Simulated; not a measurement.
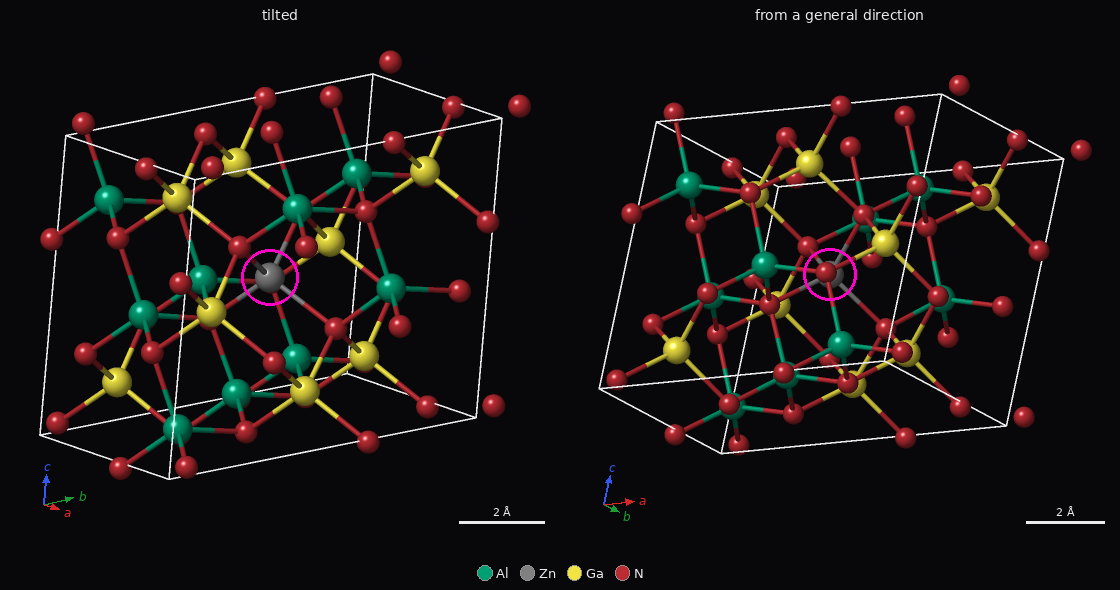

View slightly off an axis and from a general direction, drawn as a ball-and-stick model. The parallelepiped is the supercell. The host is AlGaN2, in a cell of 36 sites, and the cell is neutral. A ring marks the defect's site.

How does this supercell depart from the perfect host?

Zinc on a gallium site (a substitutional impurity). It is bonded to four N in a tetrahedral arrangement at about 2.0 Å.

Calculation details: unnamed code, DFT PBE, scalar-relativistic, plane waves, PAW; a basis cut at 420 eV, a 2×2×2 grid in reciprocal space, Gaussian smearing of 0.01 eV, collinear spins.

Is there a net spin in the supercell?

Yes, a net moment of 1.0 μB per cell in this solution.

The atoms were relaxed in the host's cell with DFT PBE, scalar-relativistic, plane waves, PAW.

Run time: the PBE relaxation behind this (36 atoms in its input) took 67 s (wall time) on 4 threads of Intel Xeon 6975P-C (Granite Rapids), with a peak memory of 1.7 GiB. The machine was shared with other jobs. The program was a development build.
